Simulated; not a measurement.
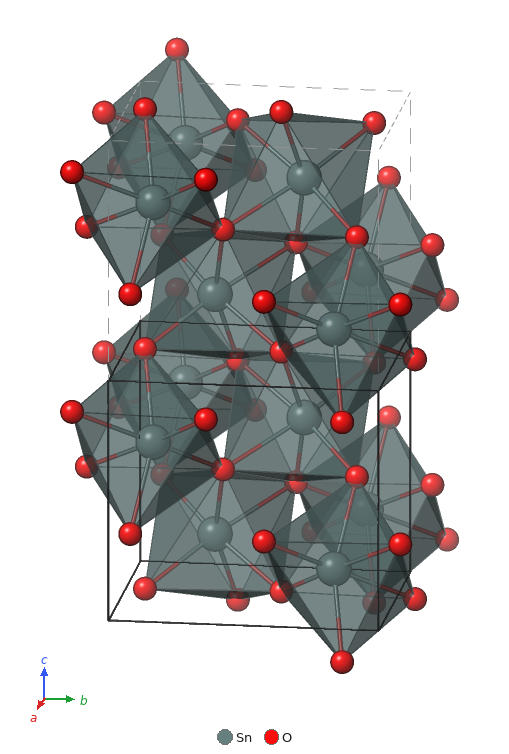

The image is a polyhedral drawing of a crystal, viewed from a general direction. The structure is repeated 1×1×2 times; solid lines mark one conventional unit cell. A few atoms beyond the faces are included.

SnO$_{2}$, space group Pbcn (No. 60), a = 4.73 Å, b = 5.74 Å, c = 5.24 Å, α = 90.00°, β = 90.00°, γ = 90.00°.

Computational set-up: DFT, r2SCAN, plane waves, PAW, 500 eV cutoff, a 4×4×4 mesh of k-points, no spin polarisation.

> Classify it as metallic or gapped, with the value.

A semiconductor at this level, with a gap of 2.09 eV, direct.

> Give the high-frequency dielectric constant.

ε∞ averages 4.2.

The structure was taken from a structure listed in the Materials Project. Earlier steps of the study, as a rule a relaxation of our own, may have changed the cell and positions, so they can lie some per cent off the listed ones. It went into a calculation with the program.

Timing: the run behind this (12 atoms in its input) took 82 s on one NVIDIA H100 GPU, with 2 threads of AMD EPYC 7R13 (Zen 3). The host was shared with other jobs. The program was a development build.
